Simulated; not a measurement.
What is the Fermi surface of InAg3 (space group Pm-3m, No. 221)?

```
In Ag
1.0
     4.14400    0.00000    0.00000
     0.00000    4.14400    0.00000
     0.00000    0.00000    4.14400
In Ag
1 3
Direct
  0.00000 0.00000 0.00000
  0.00000 0.50000 0.50000
  0.50000 0.00000 0.50000
  0.50000 0.50000 0.00000
```

Method: DFT PBE, scalar-relativistic, plane waves, PAW; levels and slopes on a dense k mesh at the converged density. No spin polarisation. Mesh 28×28×28, interpolated with the band slopes. Cell and positions as given, without relaxation (residual pressure 6 GPa).

Three bands cross the Fermi level; this is a three-dimensional metal. The density of states at the Fermi level is 1.2 states/eV per primitive cell. The intraband plasma frequency is 8.1 eV in all directions.

Band 35: three hole pockets centred at X (each 10 % of the zone); weight Ag (69 %) and In (31 %).
Band 36: a multiply connected open sheet, with filled and empty regions both running through the repeated zones in all directions (the band is filled at Γ, R and M and empty at X).
Band 37: one electron pocket centred at R (0.33 % of the zone); weight In (50 %) and Ag (50 %).
A pocket cut by a face of the zone is counted once with the part on the opposite face.
Weights are shares of the states' density in the atoms' Voronoi cells.

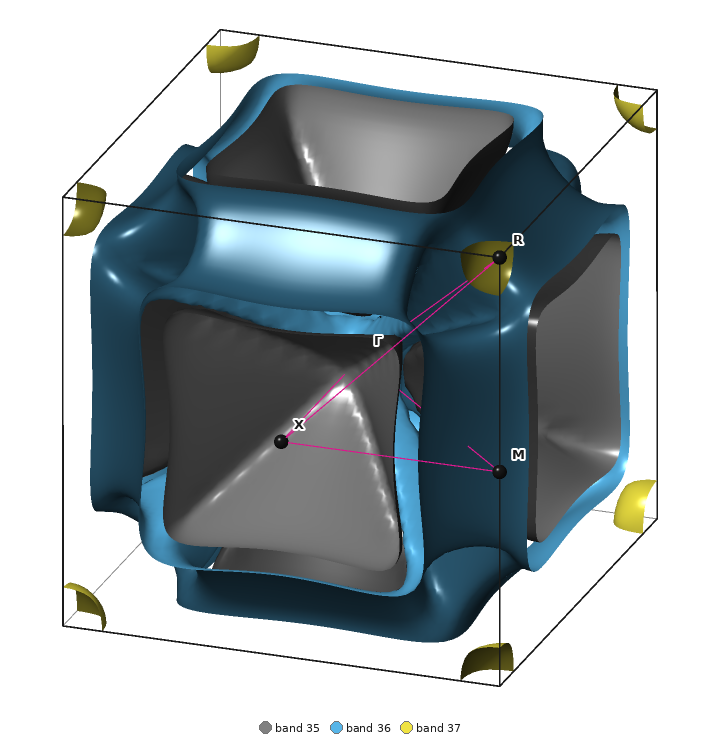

Each colour is one band. The brighter face of a sheet looks towards empty states.

Spin-orbit coupling is left out; with In and Ag it can split, shift or remove sheets. Necks and pockets thinner than about two mesh steps aren't resolved, so separate pockets may in truth be joined.

Time and hardware: the run behind this (4 atoms in its input) took 1.7 min of wall time on one thread of Arm Neoverse V1, with a peak memory of 1 GiB. Command: `dft run input.yaml --threads 1 --pin off --max-ram 3072MiB --backend cpu --events-out ev --progress --plain --runs-dir out`. The host was shared, so the time is rough. The program was a development build.
